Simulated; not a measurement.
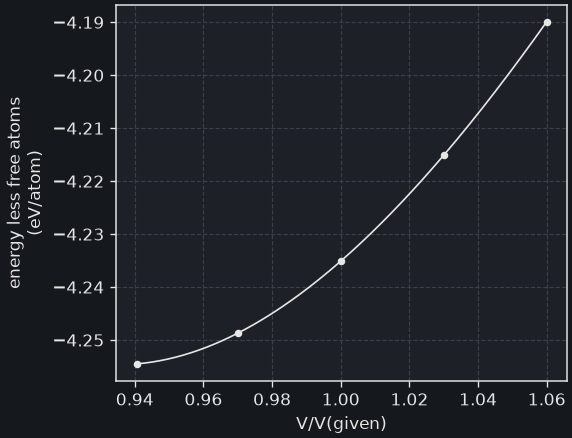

The plot gives the computed energy less free atoms against V/V(given) for Pb, space group Fm-3m (No. 225).

The given structure:
```xyz
1
Lattice="0.0000 2.4948 2.4948 2.4948 0.0000 2.4948 2.4948 2.4948 0.0000" Properties=species:S:1:pos:R:3 pbc="T T T"
Pb    0.0000    0.0000    0.0000
```

How it was computed, with an electronic-structure code: periodic Kohn-Sham DFT of a crystal at fixed atoms, scaled to the stated factor times the given cell; pressure positive in compression, energy less spherical unpolarised free atoms. Level: LDA, no spin-orbit coupling.

- method: all-electron LAPW
- relativity: scalar
- k mesh: 13×13×13
- occupations: Fermi–Dirac
- smearing width: 0.05 eV
- basis error target: 1 (meV/atom)
- nucleus: Gaussian

V(given) is 31.05 Å³/atom.

From this curve and the settings, what does the calculation give for the pressure at the same points?

The pressure falls from −0.280 GPa at V/V(given) 0.941 to −4.725 GPa at 1.060.

| V/V(given) | pressure (GPa) |
| --- | --- |
| 0.941 | −0.280 |
| 0.970 | −1.715 |
| 1.000 | −2.920 |
| 1.030 | −3.910 |
| 1.060 | −4.725 |

Caveats: no spin-orbit coupling on heavy atoms; the volumes run don't bracket the minimum of the energy, so any equilibrium value is extrapolated.

Run times: 5 timed runs behind this needed 7 to 9.8 s of wall time each (median 7.3 s), on one thread (processor not recorded). The program was a development build.
